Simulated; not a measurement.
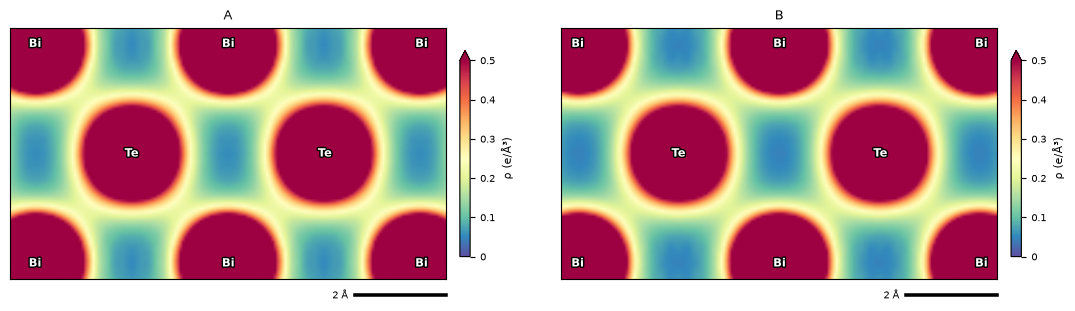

BiTe. The valence electron density of two cells that differ in size and shape, on the (110) plane of each (indices in the axes of the calculation cell), at one length scale and on one colour scale; one has 32.7 and the other 35.2 Å³ an atom.

Space group R-3m; a structure from a database of computed crystals, not necessarily the ambient phase; computed without spin polarisation.

Theory: DFT PBE, scalar-relativistic, plane waves, PAW.

The density is the valence pseudo-density of a PAW calculation; it isn't the true density close to the nuclei.

The larger cell:

```
Bi Te
1.0
     2.42271    1.39875    3.46657
    -2.42271    1.39875    3.46657
     0.00000   -2.79750    3.46657
Bi Te
1 1
Direct
  0.50000 0.50000 0.50000
  0.00000 0.00000 0.00000
```

The smaller cell: a = 4.264 Å, b = 4.264 Å, c = 4.264 Å, α = 69.25°, β = 69.25°, γ = 69.25°.

> Which panel shows the smaller cell, and what does the compression change?

Panel A is the smaller cell, by 7 % in volume. From the larger cell to the smaller, Bi–Te goes from 3.29 to 3.23 Å, and the density at its midpoint from 0.2 to 0.22 e/Å³; the pressure goes from −1.6 to 1.2 GPa.

Time and hardware: of two timed runs behind this (PBE single point; inputs of 2 atoms), the shorter took 21 s of wall time and the longer 24 s, on one thread of AMD EPYC 7R43 (Zen 3). Launch command: `dft run input.yaml --threads 1 --pin off --max-ram 2560MiB --backend cpu --events-out ev --progress --plain --runs-dir out`. The hosts were shared, so the times are rough. The program was a development build.
